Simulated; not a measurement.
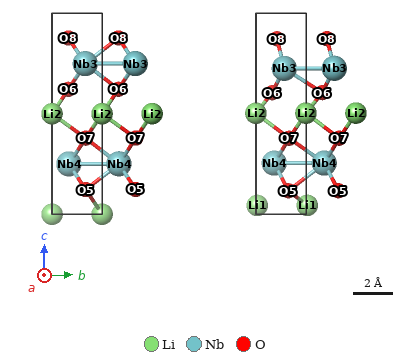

Two geometries of solid LiNbO$_{2}$ (set up in P1), drawn at one scale. One is the start of a relaxation, the other its converged end. The picture is a ball-and-stick view of the cell of the calculation, reduced to other axes, repeated 1 × 2 × 1 with one cell outlined, seen along the a axis. Lengths and directions refer to the drawn axes.

Computed with DFT r2SCAN, scalar-relativistic, plane waves, PAW. (plane-wave cutoff 500 eV; k-point mesh 12 × 12 × 2; occupations gaussian; smearing width 0.05 eV; no spin polarisation; atoms relaxed in a fixed cell; force threshold 0.01 eV/Å; at most 80 steps)

Which one is relaxed?

The left one is the relaxed one. Case: all atoms moved at random, sigma 0.15 Å for each component, cell strained at random, sigma 0.03; relaxed back. The energy falls by 366 meV per atom in 8 accepted moves (10 points after the start). The largest force component goes from 5.5 to 0.0023 eV/Å. 2 steps only repeated the SCF at the same geometry. The largest move is that of Li1, 0.47 Å along [−1 −1 −2]. Largest moves by element: Li 0.47 Å, Nb 0.35 Å, O 0.32 Å. The cell stays as it was. Near-neighbour distances that change, for instance: Nb3–O8 2.670 → 2.161 Å, Li1–Nb4 2.657 → 3.138 Å, Li1–O8 2.375 → 1.900 Å, Li1–O5 1.880 → 2.261 Å. New near contacts form: Nb3–O8 (2.67 → 2.16 Å). Among the angles between lasting bonds that change: Li1–O8–Nb3 118.1° → 91.3°, Li1–O5–Li1 111.7° → 86.8°, O5–Li1–O5 111.7° → 86.8°. The space group (tolerance 0.01 Å) goes from P1 (No. 1) to P-1 (No. 2).

Time and hardware: the r2SCAN relaxation behind this (8 atoms in its input) took 2.4 min of wall time on 2 threads of AMD EPYC 9R45 (Zen 5), with a peak memory of 0.85 GiB. The command was `dft run input.yaml --threads 2 --pin off --max-ram 5120MiB --backend cpu --events-out ev --progress --plain --runs-dir out`. The host was shared, and the program was a development build.
